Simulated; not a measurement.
Run report: AlGaAs₂, geometry relaxation

- system: AlGaAs₂ (P-4m2, 4 atoms in the cell)
- method: DFT PBEsol, scalar-relativistic, plane waves, PAW, no spin polarisation

The structure was made by swapping elements on the sites of another compound; it need not be a known phase. It belongs to a series of runs on one base structure; here: In -> Al on all its sites, cell and atoms relaxed. Figures and captions count atoms from 1; the log counts them from 0 in places.

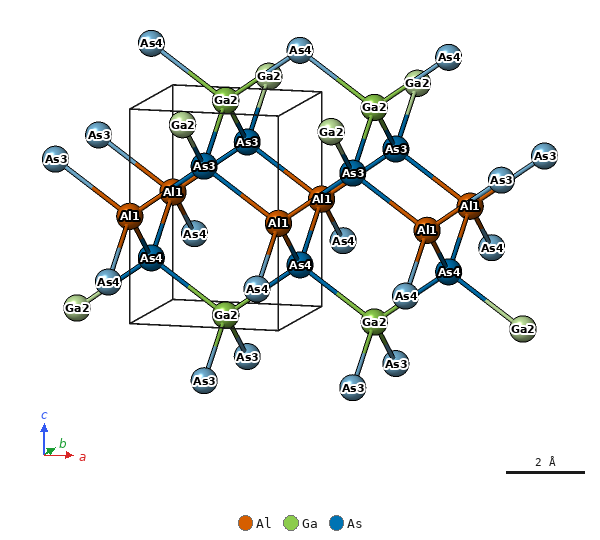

*The input geometry (ball-and-stick view of the cell of the calculation, repeated 2 × 1 × 1, seen slightly off an axis; neighbours outside the cell are drawn fainter; atoms are numbered from 1 in the order of the input). An atom can appear more than once, as a periodic image.*

Near neighbours in the periodic cell (some may lie outside the picture): Al has 4 As at 2.45 Å; Ga has 4 As at 2.45 Å; As has 2 Al at 2.45 Å and 2 Ga at 2.45 Å.

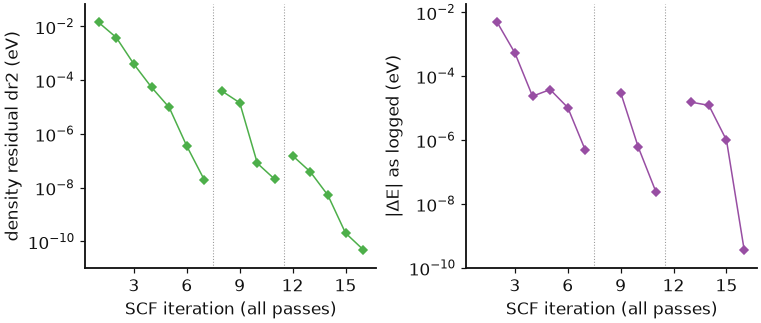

*Convergence of the self-consistent field: density residual dr2 and size of the energy change against the SCF iteration. The dotted lines part the SCF passes of the relaxation: geometry steps, rejected trials and re-solves on a re-selected basis.*

The passes take 7, 4 and 5 iterations.

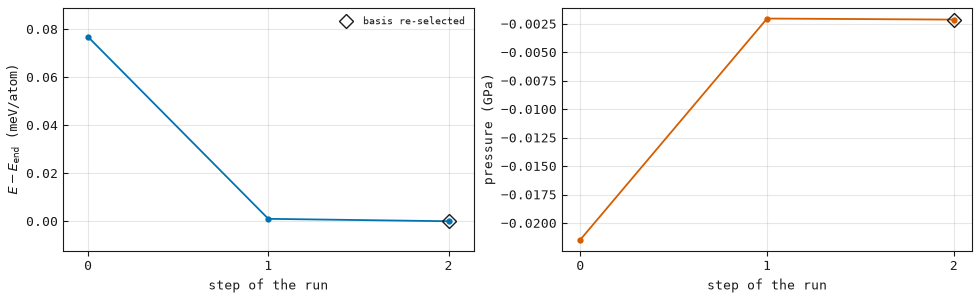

*Progress of the relaxation, step by step (the first geometry is step 0 here and step 1 in the log).*

After 1 geometry step the energy has fallen by 0.1 meV per atom. Largest force component: 0.02 eV/Å at the start, 0.0061 eV/Å at the end. Pressure: −0.02 GPa at the start and 0.00 GPa at the end. No atom moves by more than 0.005 Å relative to the cell. The space group stays P-4m2 (No. 115). A last SCF at the same geometry on a re-selected plane-wave basis shifts the energy by next to nothing (0.0 meV per atom).

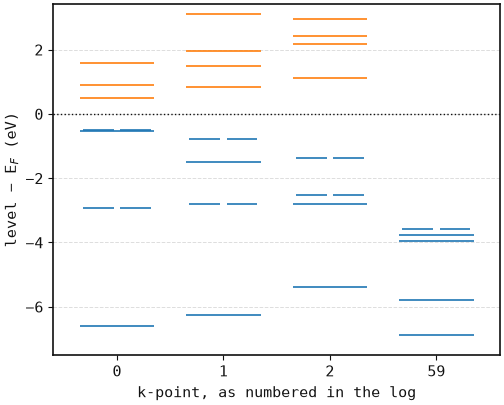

*Kohn–Sham levels near the Fermi level (dotted) at the few k-points that the log prints; levels within 0.02 eV of each other stand side by side.*

Among these points the highest filled and lowest empty levels are 1.01 eV apart, which is the gap on the mesh.

These pictures come from the run below.

The input:
```yaml
crystal:
  lattice:
    - [4.0169058098, 0.0, 0.0]
    - [0.0, 4.0169058098, 0.0]
    - [0.0, 0.0, 5.6438627984]
  atoms:
    - { symbol: Al, position: [0.0, 0.0, 0.5] }
    - { symbol: Ga, position: [0.5, 0.5, 0.0] }
    - { symbol: As, position: [0.5, 0.0, 0.7500531497] }
    - { symbol: As, position: [0.0, 0.5, 0.2499468503] }
basis:
  ecutwfc: 420
kpoints:
  mp_grid: { grid: [8, 8, 6] }
hamiltonian:
  xc: pbesol
scf:
  occupations: { method: gaussian, width: 0.02 }
output:
  forces: true
  stress: true
  eigenvalues: true
relax:
  adjacent_minimum: "off"
  f_tol: 0.01
  max_steps: 60
  cell: { stress_tol: 0.1 }
```

Launched with:
```bash
dft run input.yaml --threads 1 --pin off --max-ram 2560MiB --backend cpu --events-out ev --progress --plain --runs-dir out
```

The program's output:
```
Engine: dft, x86_64-unknown-linux-gnu
Pseudopotentials: kind: paw
Pseudopotential: Al, paw, valence charge 3, recommended cutoff 420 eV (normal), Al.paw
Pseudopotential: Ga, paw, valence charge 13, recommended cutoff 420 eV (normal), Ga.paw
Pseudopotential: As, paw, valence charge 15, recommended cutoff 420 eV (normal), As.paw
Functional definition: PBEsol
  exchange = pbesol_x
  correlation = pbesol_c
Crystal: 4 atoms, lattice volume = 91.067 Å³
Basis set: ecut = 420 eV, 1795 PW (Γ), exchange–correlation on 54×54×80 points (8 copies of the dense FFT grid, shifted against one another)
Bands: 28, of which v1, the nominal top of the filled ones, is band 23 counted from 1 (22 counted from 0)
Symmetry: 8 space group operations
Space group: P-4m2 (ITA 115), of the structure as read, at distance tolerance 4.5e-5 Å
k-points: 60 of 384 (time reversal used)
Non-local potential: Al, projectors of the file, l = 0: 2, l = 1: 2, l = 2: 1
Non-local potential: Ga, projectors of the file, l = 0: 2, l = 1: 2, l = 2: 3, l = 3: 1
Non-local potential: As, projectors of the file, l = 0: 2, l = 1: 2, l = 2: 3, l = 3: 1
PAW form: soft (Blöchl's): semilocal exchange-correlation on the pseudo side does not see the compensation charge
PAW frozen core: Al, regenerated for the run's functional, and the local potential with it (the file was generated under x = pbe(κ = 0.804, μ = 0.2195149727645171), c = pbe(β = 0.06672455060314922))
PAW frozen core: Ga, regenerated for the run's functional, and the local potential with it (the file was generated under x = pbe(κ = 0.804, μ = 0.2195149727645171), c = pbe(β = 0.06672455060314922))
PAW frozen core: As, regenerated for the run's functional, and the local potential with it (the file was generated under x = pbe(κ = 0.804, μ = 0.2195149727645171), c = pbe(β = 0.06672455060314922))
PAW one-centre angular grid: Al, 110 points (default); XC on 64 Gauss nodes
PAW one-centre angular grid: Ga, 590 points (default); XC on 64 Gauss nodes
PAW one-centre angular grid: As, 590 points (default); XC on 64 Gauss nodes
Initial density: superposition of atomic densities (neutral atoms: chi_scale 0, normalization atom), corrected by the library's trained network
Initial wavefunctions: pseudopotential atomic-orbital guess
Functional: x = pbesol(κ = 0.804, μ = 0.12345679012345678), c = pbesol(β = 0.046)
SCF iter   1: F=—  HF=-13895.289069 eV  |F-HF|=—  |Δ(HF+E_count)|=         —  Δρ=2.99e-3  dr2=1.39e-2  ethr=1.77e-3  ⟨swp⟩=6.7  Hψ=7493  notcnv=0
preconditioner: auto → Resta (q_TF=auto, 2.435 Å⁻¹)  ε∞=3.5  [insulator: Δε(μ)=0.991 eV  Ē_g=12.520 eV  σ=0.020 eV  W_gap=1.00  n_scr=20 (ndim 8)  ℏωp=19.8 eV  f_vac=0.037  D(μ)=0.00/eV (n_scr^D=0)  ε∞_Penn≈3.5]
SCF iter   2: F=—  HF=-13895.284313 eV  |F-HF|=—  |Δ(HF+E_count)|=   4.76e-3  Δρ=1.62e-3  dr2=3.83e-3  ethr=3.01e-5  ⟨swp⟩=2.9  Hψ=3670  notcnv=0  defer=60
SCF iter   3: F=—  HF=-13895.283784 eV  |F-HF|=—  |Δ(HF+E_count)|=   5.29e-4  Δρ=5.07e-4  dr2=3.90e-4  ethr=8.33e-6  ⟨swp⟩=2.3  Hψ=2485  notcnv=0  defer=60
SCF iter   4: F=—  HF=-13895.283808 eV  |F-HF|=—  |Δ(HF+E_count)|=   2.34e-5  Δρ=2.04e-4  dr2=5.36e-5  ethr=8.48e-7  ⟨swp⟩=2.5  Hψ=2699  notcnv=0  defer=60
SCF iter   5: F=—  HF=-13895.283770 eV  |F-HF|=—  |Δ(HF+E_count)|=   3.77e-5  Δρ=1.13e-4  dr2=9.56e-6  ethr=1.17e-7  ⟨swp⟩=2.0  Hψ=2395  notcnv=0  defer=60
SCF iter   6: F=—  HF=-13895.283780 eV  |F-HF|=—  |Δ(HF+E_count)|=   1.03e-5  Δρ=2.03e-5  dr2=3.48e-7  ethr=2.08e-8  ⟨swp⟩=2.0  Hψ=2398  notcnv=0  defer=60
SCF iter   7: F=-13895.283781 eV  HF=-13895.283781 eV  |F-HF|=2.29e-8  |Δ(HF+E_count)|=   4.69e-7  Δρ=5.19e-6  dr2=1.88e-8  ethr=2.17e-10  ⟨swp⟩=8.2  Hψ=7718  notcnv=0
SCF 1 converged in 7 iterations: F = -13895.283781 eV  dr2 = 1.88e-8
  greatest PAW one-centre occupation: 0.999 electrons in one spin orbital (limit 2), on the As atom at site 3 (counted from 0), in its partial waves of l = 2
relax step   1: F+E_penalty+E_count = -13895.28378085 eV  Δ(F+E_penalty+E_count) = +0.000e0 eV  max|allowed force component| = 2.002e-2 eV/Å  Δτ_max = 0.0000 Å  P = -0.021 GPa  Ω = 91.067 Å³  (7 SCF iters, dr2 threshold 1.00e-7 eV, accepted)
Crystal: 4 atoms, lattice volume = 91.045 Å³
Basis set: ecut = 420 eV, 1787 PW (Γ), exchange–correlation on 54×54×80 points (8 copies of the dense FFT grid, shifted against one another)
Initial density: handed on by an earlier stage of this run
Initial wavefunctions: those handed on with the density
iter 1 solved again at ethr=8.00e-8 eV; its pass at ethr=3.10e-3 eV (dr2=3.68e-5 eV) is discarded
SCF iter   1: F=—  HF=-13895.284115 eV  |F-HF|=—  |Δ(HF+E_count)|=         —  Δρ=2.30e-4  dr2=3.86e-5  ethr=8.00e-8  ⟨swp⟩=2.3  Hψ=8470  notcnv=0
preconditioner: auto → Resta (q_TF=auto, 2.435 Å⁻¹)  ε∞=3.5  [insulator: Δε(μ)=1.008 eV  Ē_g=12.541 eV  σ=0.020 eV  W_gap=1.00  n_scr=20 (ndim 8)  ℏωp=19.8 eV  f_vac=0.026  D(μ)=0.00/eV (n_scr^D=0)  ε∞_Penn≈3.5]
SCF iter   2: F=—  HF=-13895.284085 eV  |F-HF|=—  |Δ(HF+E_count)|=   3.01e-5  Δρ=1.36e-4  dr2=1.43e-5  ethr=8.00e-8  ⟨swp⟩=1.0  Hψ=1680  notcnv=0
SCF iter   3: F=—  HF=-13895.284084 eV  |F-HF|=—  |Δ(HF+E_count)|=   5.88e-7  Δρ=1.03e-5  dr2=7.96e-8  ethr=3.10e-8  ⟨swp⟩=2.2  Hψ=1974  notcnv=0
SCF iter   4: F=-13895.284084 eV  HF=-13895.284084 eV  |F-HF|=3.17e-8  |Δ(HF+E_count)|=   2.36e-8  Δρ=5.93e-6  dr2=2.00e-8  ethr=1.60e-10  ⟨swp⟩=4.5  Hψ=6513  notcnv=0
SCF 2 converged in 4 iterations: F = -13895.284084 eV  dr2 = 2.00e-8
  greatest PAW one-centre occupation: 0.999 electrons in one spin orbital (limit 2), on the As atom at site 2 (counted from 0), in its partial waves of l = 2
relax step   2: F+E_penalty+E_count = -13895.28408434 eV  Δ(F+E_penalty+E_count) = -3.035e-4 eV  max|allowed force component| = 6.141e-3 eV/Å  Δτ_max = 0.0017 Å  P = -0.002 GPa  Ω = 91.045 Å³  energy of the carried Pulay correction = +3.929e-6 eV  (4 SCF iters, dr2 threshold 7.37e-8 eV, accepted)
Initial wavefunctions: pseudopotential atomic-orbital guess (no wavefunctions were taken with the density)
iter 1 solved again at ethr=1.75e-7 eV; its pass at ethr=3.10e-3 eV (dr2=8.06e-5 eV) is discarded
SCF iter   1: F=—  HF=-13895.284059 eV  |F-HF|=—  |Δ(HF+E_count)|=         —  Δρ=8.34e-5  dr2=1.53e-7  ethr=1.75e-7  ⟨swp⟩=2.5  Hψ=11166  notcnv=0
SCF iter   2: F=—  HF=-13895.284075 eV  |F-HF|=—  |Δ(HF+E_count)|=   1.52e-5  Δρ=4.20e-5  dr2=3.87e-8  ethr=3.33e-10  ⟨swp⟩=2.0  Hψ=2470  notcnv=0
SCF iter   3: F=—  HF=-13895.284087 eV  |F-HF|=—  |Δ(HF+E_count)|=   1.21e-5  Δρ=1.17e-5  dr2=5.18e-9  ethr=8.42e-11  ⟨swp⟩=2.0  Hψ=2158  notcnv=0
SCF iter   4: F=—  HF=-13895.284088 eV  |F-HF|=—  |Δ(HF+E_count)|=   9.80e-7  Δρ=4.59e-7  dr2=2.03e-10  ethr=1.13e-11  ⟨swp⟩=2.0  Hψ=2394  notcnv=0
SCF iter   5: F=-13895.284088 eV  HF=-13895.284088 eV  |F-HF|=6.09e-10  |Δ(HF+E_count)|=  3.69e-10  Δρ=3.49e-7  dr2=4.91e-11  ethr=1.00e-12  ⟨swp⟩=4.0  Hψ=5890  notcnv=0
SCF 3 converged in 5 iterations: F = -13895.284088 eV  dr2 = 4.91e-11
relax step   3: F+E_penalty+E_count = -13895.28408769 eV  Δ(F+E_penalty+E_count) = -3.349e-6 eV  max|allowed force component| = 6.128e-3 eV/Å  Δτ_max = 0.0000 Å  P = -0.002 GPa  Ω = 91.045 Å³  stress off target by 1.18e-2 GPa  SCF on the basis re-selected at this cell (its energy is not comparable with the rows above)  (5 SCF iters)
basis re-selected at this cell: Δ(F+E_penalty+E_count) = -3.349e-6 eV, ΔP = -0.000 GPa vs the last step (what re-selecting the basis moved, of the pressure what is left beyond the Pulay correction that the steps carried, after the strain that the cell walked since its last selection, with what the two solves' SCF thresholds leave and, on support functions, any second-order correction that the steps lacked; it is no measure of the basis error at this ecutwfc). This SCF's stress stands 1.18e-2 GPa from its target on what of the cell is left free (relax.cell.stress_tol is 1.00e-1 GPa) and its largest allowed force component is 6.13e-3 eV/Å (relax.f_tol is 1.00e-2 eV/Å): within both
SCF converged after 5 iterations
Free energy (F): -13895.284088 eV
Harris-Foulkes:  -13895.284088 eV  (|F-HF|=6.09e-10)
Internal energy: -13895.284088 eV  (E = F + TS)
E sigma→0 (E₀):  -13895.284088 eV
Fermi energy:    7.588251 eV
--- Per-component energies (eV) ---
  E_band       = -594.613429
  E_kinetic    = 345.822111
  E_local      = -6336.030730  (includes V_loc(G=0)·N_el)
  E_nonlocal   = -899.716653
  E_hartree    = 3247.619951
  E_xc         = -265.053765
  E_vxc        = -245.548379  (∫ρ·V_xc dr)
  E_paw        = -5991.248217  (= ΣΔE_a)
  E_vpaw       = 45.620446  (= ΣTr[D̂ρ^β])
  E_aug_tail   = -0.000127  (compensation charges beyond the density's cutoff)
  E_ewald      = -3999.491633
  E_core_change = 2.814974  (= ΣΔE_core)
  E_smearing   = -0.000000  (= −TS)
  E_closure    = -0.000000  (closes the sum)
  Σ components = -13895.284088   (vs F -13895.284088, Δ=0.00e0)
--- Forces (eV/Å), atoms counted from 1 ---
  atom   1  Al    -0.00000000     0.00000000    -0.00000000
  atom   2  Ga    -0.00000000     0.00000000    -0.00000000
  atom   3  As     0.00000000     0.00000000     0.00612762
  atom   4  As     0.00000000     0.00000000    -0.00612762
  max |Σ_I F_I| component: 2.94e-16 eV/Å
--- Stress (GPa, compression-positive) ---
        0.002696       0.000000       0.000000
        0.000000       0.002696       0.000000
        0.000000       0.000000      -0.011775
  P = ⅓ Tr σ = -0.0021 GPa (-0.021 kbar)
--- Band table (eV; the first three rows and the last of 60) ---
  k-point 0: bands = ["-27.7052", "-27.7052", "-27.7041", "-27.7037", "-27.6820", "-27.6811", "-27.6795", "-27.6795", "-27.6724", "-27.6723", "-7.5502", "-7.4732", "-7.4732", "-7.4333", "-7.4123", "-5.2023", "-2.9756", "0.9728", "4.6642", "4.6642", "7.0421", "7.0843", "7.0843", "8.0919", "8.4976", "9.1633", "11.0646", "11.0661"]
  k-point 1: bands = ["-27.7052", "-27.7052", "-27.7041", "-27.7037", "-27.6820", "-27.6812", "-27.6795", "-27.6795", "-27.6724", "-27.6723", "-7.5514", "-7.4733", "-7.4733", "-7.4330", "-7.4123", "-5.1052", "-3.2242", "1.3387", "4.7689", "4.7689", "6.0851", "6.7997", "6.7997", "8.4121", "9.0687", "9.5475", "10.7094", "11.4852"]
  k-point 2: bands = ["-27.7052", "-27.7052", "-27.7040", "-27.7038", "-27.6818", "-27.6813", "-27.6795", "-27.6795", "-27.6724", "-27.6723", "-7.5538", "-7.4735", "-7.4735", "-7.4325", "-7.4123", "-4.8259", "-3.7565", "2.2113", "4.7875", "5.0741", "5.0741", "6.2003", "6.2003", "8.7211", "9.7636", "10.0238", "10.5285", "12.4779"]
  k-point 59: bands = ["-27.7058", "-27.7054", "-27.7022", "-27.7022", "-27.6822", "-27.6822", "-27.6801", "-27.6797", "-27.6710", "-27.6710", "-7.5305", "-7.5305", "-7.4479", "-7.4337", "-7.4173", "-2.9343", "-2.9343", "0.6948", "1.7949", "3.6385", "3.8172", "3.9999", "3.9999", "11.4821", "11.4821", "11.8760", "12.4864", "12.6222"]
--- Relaxed structure (2 steps of the walk, 2 accepted, 1 SCFs on fresh bases) ---
  F+E_penalty+E_count = -13895.28408769 eV   max|allowed force component| = 6.128e-3 eV/Å   (the final SCF, on the basis selected at the relaxed cell)
  cell:  # Å, volume = 91.0449 Å³
    - [4.0095603954135965, 0.0, 2.7512635969014312e-33]
    - [0.0, 4.0095603954135965, 0.0]
    - [3.865600787865444e-33, 0.0, 5.663205348472687]
  atoms:
    - { symbol: Al, position: [-2.3972804387005592e-35, 0.0, 0.5] }
    - { symbol: Ga, position: [0.5, 0.5, 0.0] }
    - { symbol: As, position: [0.5, 0.0, 0.7497445981620214] }
    - { symbol: As, position: [2.6370084825706177e-34, 0.5, 0.25025540183797856] }
```

Trajectory as extended XYZ (Å, eV, eV/Å), 3 frames, from step=1 to step=3:
```
4
Lattice="4.0169 0.0000 0.0000 0.0000 4.0169 0.0000 0.0000 0.0000 5.6439" Properties=species:S:1:pos:R:3:forces:R:3 step=1 energy=-13895.28378 pressure_GPa=-0.02
Al    0.0000    0.0000    2.8219    0.0000   0.0000   0.0000
Ga    2.0085    2.0085    0.0000    0.0000   0.0000   0.0000
As    2.0085    0.0000    4.2332    0.0000   0.0000  -0.0200
As    0.0000    2.0085    1.4107    0.0000   0.0000   0.0200
4
Lattice="4.0096 0.0000 0.0000 0.0000 4.0096 0.0000 0.0000 0.0000 5.6632" Properties=species:S:1:pos:R:3:forces:R:3 step=2 energy=-13895.28408 pressure_GPa=-0.00
Al    0.0000    0.0000    2.8316    0.0000   0.0000   0.0000
Ga    2.0048    2.0048    0.0000    0.0000   0.0000   0.0000
As    2.0048    0.0000    4.2460    0.0000   0.0000   0.0061
As    0.0000    2.0048    1.4172    0.0000   0.0000  -0.0061
4
Lattice="4.0096 0.0000 0.0000 0.0000 4.0096 0.0000 0.0000 0.0000 5.6632" Properties=species:S:1:pos:R:3:forces:R:3 step=3 energy=-13895.28409 pressure_GPa=-0.00
Al    0.0000    0.0000    2.8316    0.0000   0.0000   0.0000
Ga    2.0048    2.0048    0.0000    0.0000   0.0000   0.0000
As    2.0048    0.0000    4.2460    0.0000   0.0000   0.0061
As    0.0000    2.0048    1.4172    0.0000   0.0000  -0.0061
```

Key numbers:

| quantity | value |
| --- | --- |
| outcome | converged |
| space group (tolerance 0.01 Å) | P-4m2 (115) |
| electrons treated | 46 |
| free energy | −13895.2841 eV |
| Fermi energy | 7.588 eV |
| gap on the k-point mesh | 1.01 eV |
| pressure | 0.00 GPa |
| final volume | 91.04 Å³ |
| largest force (length of the vector) at the end | 0.006 eV/Å |
| final cell | a = 4.010 Å, b = 4.010 Å, c = 5.663 Å, α = 90.00°, β = 90.00°, γ = 90.00° |
| hardware | 1 thread of Intel Xeon (Sapphire Rapids), 192 GiB of memory available, shared host |
| wall time | 31 s |
| peak memory | 0.46 GiB |
